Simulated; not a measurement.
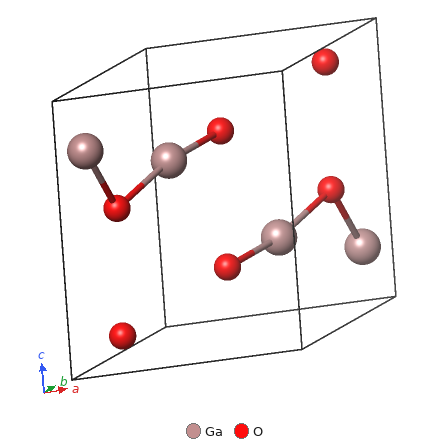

System: Ga₂O₃, space group C2/m (No. 12). The picture shows the cell.

Starting cell:
```yaml
crystal:
  lattice:
    - [6.22743, -1.54176, 0.01149]
    - [6.22743, 1.54176, 0.01149]
    - [-1.40272, 0.00000, 5.70769]
  atoms:
    - { symbol: Ga, position: [0.08991, 0.08991, 0.79472] }
    - { symbol: Ga, position: [0.91009, 0.91009, 0.20528] }
    - { symbol: Ga, position: [0.65850, 0.65850, 0.31420] }
    - { symbol: Ga, position: [0.34150, 0.34150, 0.68580] }
    - { symbol: O, position: [0.16349, 0.16349, 0.10921] }
    - { symbol: O, position: [0.83651, 0.83651, 0.89079] }
    - { symbol: O, position: [0.17370, 0.17370, 0.56436] }
    - { symbol: O, position: [0.82630, 0.82630, 0.43564] }
    - { symbol: O, position: [0.49602, 0.49602, 0.25668] }
    - { symbol: O, position: [0.50398, 0.50398, 0.74332] }
```

Computed with an electronic-structure code: all atoms of one element of a crystal moved along a line, all else fixed, by plane-wave density functional theory with PAW datasets, free energies less that of the undisturbed cell; scalar-relativistic. Level: PBE, no spin polarisation.

| setting | value |
| --- | --- |
| wave cutoff | 420 eV |
| k mesh | 10×10×6 |
| occupations | Gaussian |
| smearing width | 0.05 eV |
| k shift | (0, 0, 0) (mesh steps) |
| start | relaxed |
| moved element | Ga |
| direction | (0.5774, 0.5774, 0.5774) (Cartesian unit vector) |

What does the calculation give for the energy change and force along the direction (sum over moved atoms) against displacement? The displacement takes the values −0.100, −0.050, 0.000, 0.075 Å.

The energy rises on both sides of the starting structure, which is therefore the lowest of these points. The energy change is 0.2346 eV/cell at displacement −0.100 Å and 0.1314 eV/cell at 0.075 Å; the lowest computed point is at displacement 0.000 Å (0.0000 eV/cell). The force along the direction (sum over moved atoms) falls from 4.74 eV/Å at displacement −0.100 Å to −3.52 eV/Å at 0.075 Å, and changes sign near 0.000 Å.

```tsv
displacement (Å)	energy change (eV/cell)	force along the direction (sum over moved atoms) (eV/Å)
-0.100	0.2346	4.74
-0.050	0.0582	2.33
0.000	0.0000	0.00
0.075	0.1314	-3.52
```

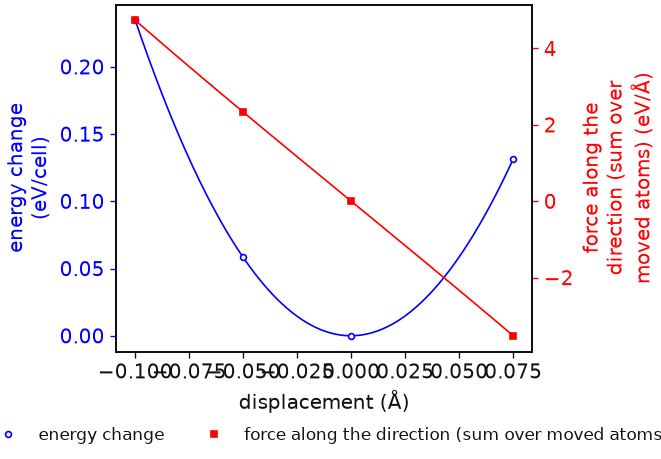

Timing: 4 of the runs behind this (PBE single point; inputs of 10 atoms) took 21 to 88 s of wall time each, on 2 threads of Arm Neoverse V2 or Intel Xeon Platinum 8488C (Sapphire Rapids). Launch command: `dft run input.yaml --threads 2 --pin off --max-ram 5120MiB --backend cpu --events-out ev --progress --plain --runs-dir out`. The hosts were shared with other jobs. The program was a development build.
